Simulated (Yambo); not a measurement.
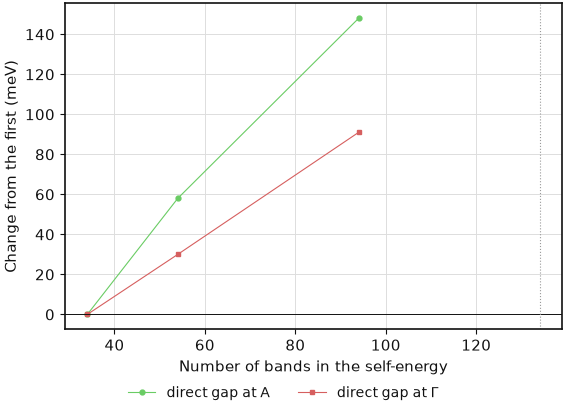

G0W0 gaps of CdI2-type PbI₂, space group P-3m1 (No. 164), 3 atoms in the cell (a = 4.555 Å, c = 6.977 Å (hexagonal axes)) as the number of bands in the self-energy is raised, all else fixed. Method: LDA, PseudoDojo 0.4.1 SR LDA standard, no spin polarisation, no spin-orbit coupling, 3×3×4 k mesh, 952 eV cutoff, fixed occupations (Yambo 5.3.0).

| number of bands in the self-energy | direct gap at A (eV) | direct gap at Γ (eV) |
| --- | --- | --- |
| 34 | 2.775 | 3.907 |
| 54 | 2.833 | 3.937 |
| 94 | 2.923 | 3.998 |

### Estimate the values at 134 (dotted line), and the limit.

Lines in 1/N (N being the number of bands in the self-energy) through the last three points give 2.937 eV for the direct gap at A and 4.004 eV for the direct gap at Γ. The run gives 2.952 and 4.013 eV. The same form through the last three runs, this one included, points to 3.04 and 4.07 eV in the limit of this setting.

The k mesh is coarse (spacing up to 0.53 Å⁻¹), so the values aren't converged. The potentials hold a filled d shell without the s and p states of that shell, which can shift GW gaps by tenths of an eV, either way. Spin-orbit coupling is left out, which matters for Pb and I. The settings that aren't varied aren't converged either.

Cost: 4 timed runs behind this (inputs of 3 atoms) took 32 to 91 s of wall time each, on one thread of AMD EPYC 7R43 (Zen 3). The hosts were shared with other jobs. The ground-state runs before Yambo's aren't counted.
